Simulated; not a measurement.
## A point defect in SnO: an electron-density study

Supercell: a = 10.95 Å, b = 10.95 Å, c = 11.60 Å, α = 118.18°, β = 90.00°, γ = 90.00°.

The calculation used an electronic-structure code, DFT PBE, scalar-relativistic, plane waves, PAW.

Core electrons are frozen (PAW), so the maps are meaningful between the atoms, not at the nuclei.

Part 1: The defect

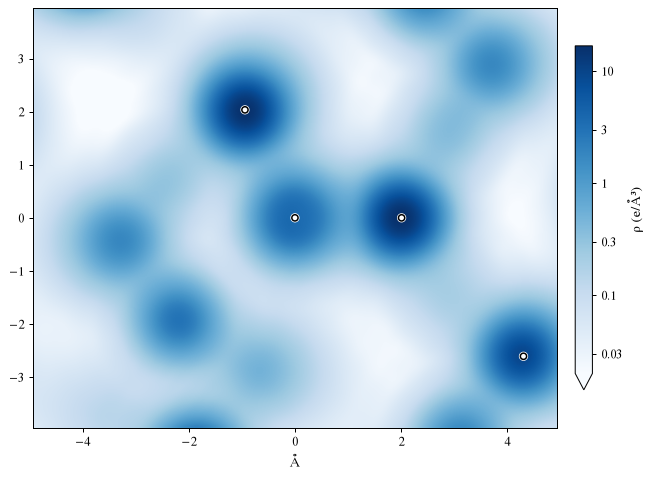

A point defect in SnO, in a 64-site supercell (relaxed): valence pseudo-density, on a plane through the defect site (centre) and two of its neighbours; periodic copies of the defect may show near the edges. Circles mark nuclei.

Host space group Cmce; k mesh 1×1×1 (Γ alone, too coarse to place levels well against the band edges), Gaussian smearing of 0.05 eV; spin-polarised. The whole host distorts in the relaxation (its database cell isn't a minimum at this level), so more than the defect changes. The host cell comes from a database of computed structures, not from a measurement. The defect started at one place with small seeded moments; other sites and spin states weren't tried.

Which defect is it: interstitial H, an oxygen vacancy or interstitial N?

Answer. Interstitial N: the cell holds an extra atom off the host sites. Counted by group (filled d shells left out), the cell holds 5 valence electrons more than the perfect one, and no moment. The electron count is odd, yet no moment remains: both spins share partly filled bands (by smearing, or filled at some k-points only), which isn't shown to be the ground state.

Part 2: States near the Fermi level

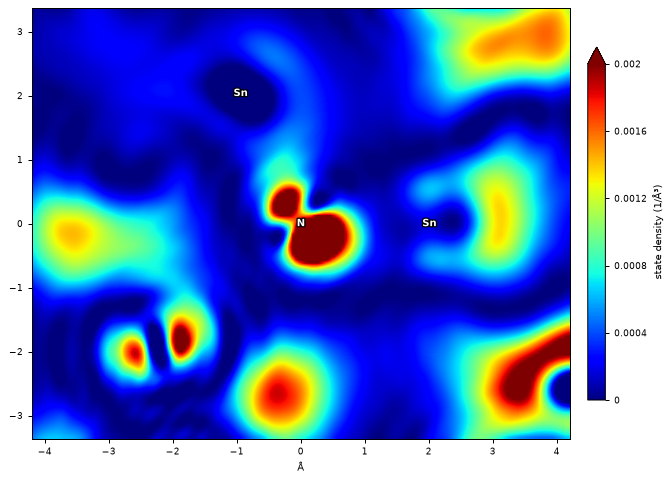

Interstitial N in SnO (64-site supercell, relaxed). Density of the Kohn–Sham states between −0.03 and +0.03 eV from the Fermi level, scaled to one electron: a map on a plane through the defect site (centre) and two of its neighbours; periodic copies of the defect may show near the edges.

Is this a localised defect state, and where does it sit?

Answer. The summed density of these states is spread over much of the cell: under 10 % lies on the four atoms within 2.4 Å of the site, out of 65. Shares are sums over atomic cells sized by the Bader volumes. Projected on a minimal set of atomic orbitals, a measure other than the cells, its character is O 2p (50 %) and Sn 5s (45 %). The window holds 2 spin-orbitals, partly filled. The perfect supercell's gap on this k mesh is 0.5 eV (semilocal functionals narrow gaps, and a coarse mesh can miss the band edges). The defect cell has no gap at its Fermi level, and these states belong to a host band.

Part 3: Another window

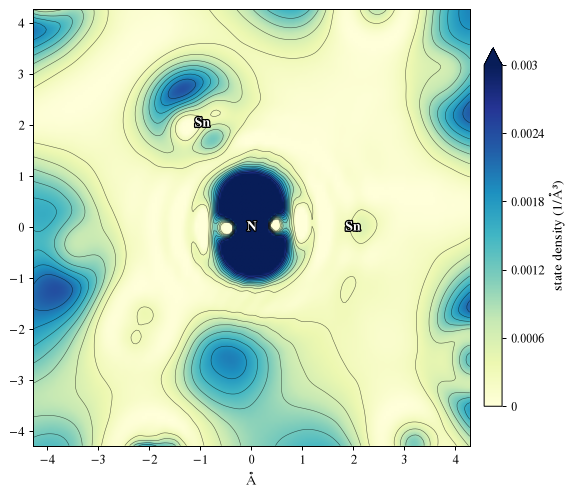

*Interstitial N in SnO (64-site supercell, relaxed). Density of the Kohn–Sham states between +0.79 and +0.91 eV from the Fermi level, scaled to one electron: a map on a plane through the defect site (centre) and two of its neighbours; periodic copies of the defect may show near the edges.*

Is this a localised defect state, and where does it sit?

Answer. The summed density of these states is spread over much of the cell: about 10 % lies on the four atoms within 2.4 Å of the site, out of 65.
- Shares are sums over atomic cells sized by the Bader volumes.
- Projected on a minimal set of atomic orbitals, a measure other than the cells, its character is Sn 5p (80 %) and O 2s (15 %).
- The window holds 4 spin-orbitals, empty.
- The perfect supercell's gap on this k mesh is 0.5 eV (semilocal functionals narrow gaps, and a coarse mesh can miss the band edges).

Part 4: Changing the charge

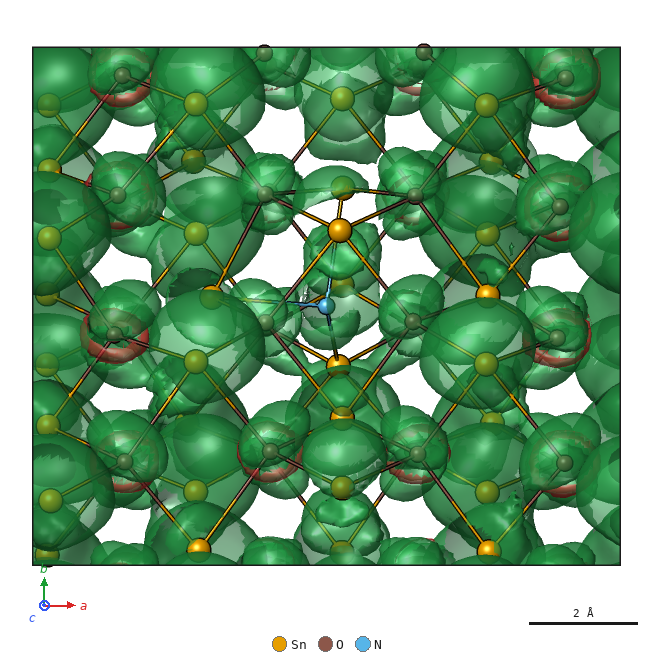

*Interstitial N in SnO (64-site supercell, charge −1 at the neutral defect's positions). Change of density from the neutral defect, for each electron added, positive where density is gained: green surfaces at +0.0015 and red ones at −0.0015 1/Å³, in the supercell (defect at the centre) seen along the c axis (the regions close to the nuclei are left out). Cores are masked to 0.9 Å (Sn), 0.6 Å (O) and 0.6 Å (N).*

Host space group Cmce; k mesh 1×1×1 (Γ alone, too coarse to place levels well against the band edges), Gaussian smearing of 0.05 eV; spin-polarised; the charge is compensated by a uniform background, with no correction for the cell's size. The whole host distorts in the relaxation (its database cell isn't a minimum at this level), so more than the defect changes. The N atom has relaxed 1.2 Å away from where it was put; distances are from its end position. The host cell comes from a database of computed structures, not from a measurement. The defect started at one place with small seeded moments; other sites and spin states weren't tried.

Where does the charge come from or go?

Answer. The map is the change of the whole density, so it holds the host's screening as well as the carrier: under 10 % of it stands above the even share that like atoms far from the site hold, and under 10 % lies on the four atoms within 2.4 Å of the site, out of 65.
Shares are sums over atomic cells sized by the Bader volumes.
Neither charge state keeps a moment in this calculation; in the one with an odd electron count both spins share partly filled bands, which isn't shown to be the ground state.
The neutral cell has no gap at its Fermi level: its highest electrons sit in a partly filled band, so moments needn't be whole; PBE's narrow gaps, its spreading of carriers and the small cell can add to this.

Run times: 2.8 min (neutral defect), 10 s (perfect supercell), 56 s (state densities) and 2.7 min (charged defect), on 8 threads of Arm Neoverse N1 (shared host).
